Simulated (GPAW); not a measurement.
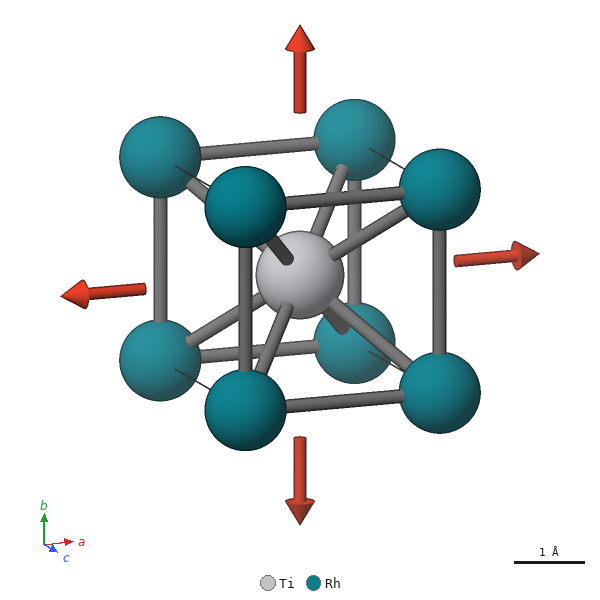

TiRh, space group P4/mmm (No. 123). The run's cell of 2 atoms is drawn unstrained, with atoms on its boundary repeated; the arrows mark the Cartesian directions x (along a) and y (along b), along which it is stretched or compressed while the other dimension is held. The atoms keep their fractional positions. The cell is a structure as deposited in the Crystallography Open Database.

Alike in all runs: GPAW 26.7.0; functional PBEsol; potentials PAW data sets generated in the run's folder for this functional; cutoff 600 eV; k mesh 9 × 9 × 8 on the run's cell of 2 atoms; occupations fermi-dirac, width 0.05 eV; no spin polarisation; no spin-orbit coupling. Stress is positive in compression, averaged over the directions named.

| strain (%) | ΔE (meV/atom) | stress along x/y (GPa) | stress across, z (GPa) |
| --- | --- | --- | --- |
| −4 | 17.6 | 12.30 | 11.47 |
| −2 | ? | ? | ? |
| −1 | -8.6 | -2.83 | -0.58 |
| 0 | 0.0 | -6.89 | -3.93 |
| +1 | 15.8 | -10.33 | -7.31 |
| +2 | 37.7 | -13.34 | -10.51 |
| +4 | 97.9 | -18.38 | -16.14 |

> How stiff is the crystal along the strain, and what belongs in the row left out?

The slope at zero strain is -382 GPa per unit strain, so the clamped-ion biaxial stiffness at fixed height (C11 + C12 in these axes where the plane is isotropic) is about 380 GPa. The fit puts the stress at −2 % at 1.79 GPa. The run gave 1.75 GPa along, 3.02 GPa across and ΔE = -8.8 meV/atom.

> At which strain does the stress along the strained direction vanish?

Near −1.6 %: the cell as given is stretched along it at this level of theory (-6.9 GPa), so the energy is least there and not at zero.

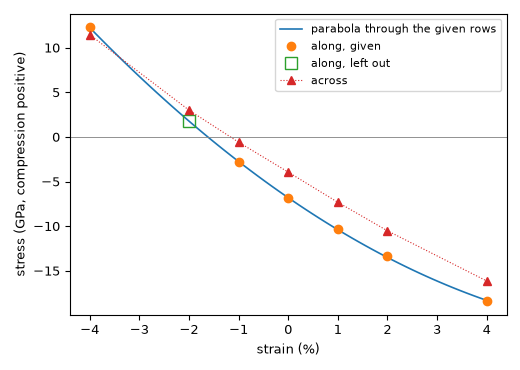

Stress against strain.

Caveat: the density grid can change from cell to cell, which puts small steps into energies and stress; the slope belongs to a cell under 7 GPa of tension, not to the crystal at rest.

Run times: 6 timed runs behind this (PBEsol single point; inputs of 2 atoms) needed 34 to 35 s of wall time each (median 34 s), on one thread of Arm Neoverse V2. The hosts were shared, so the times are rough.
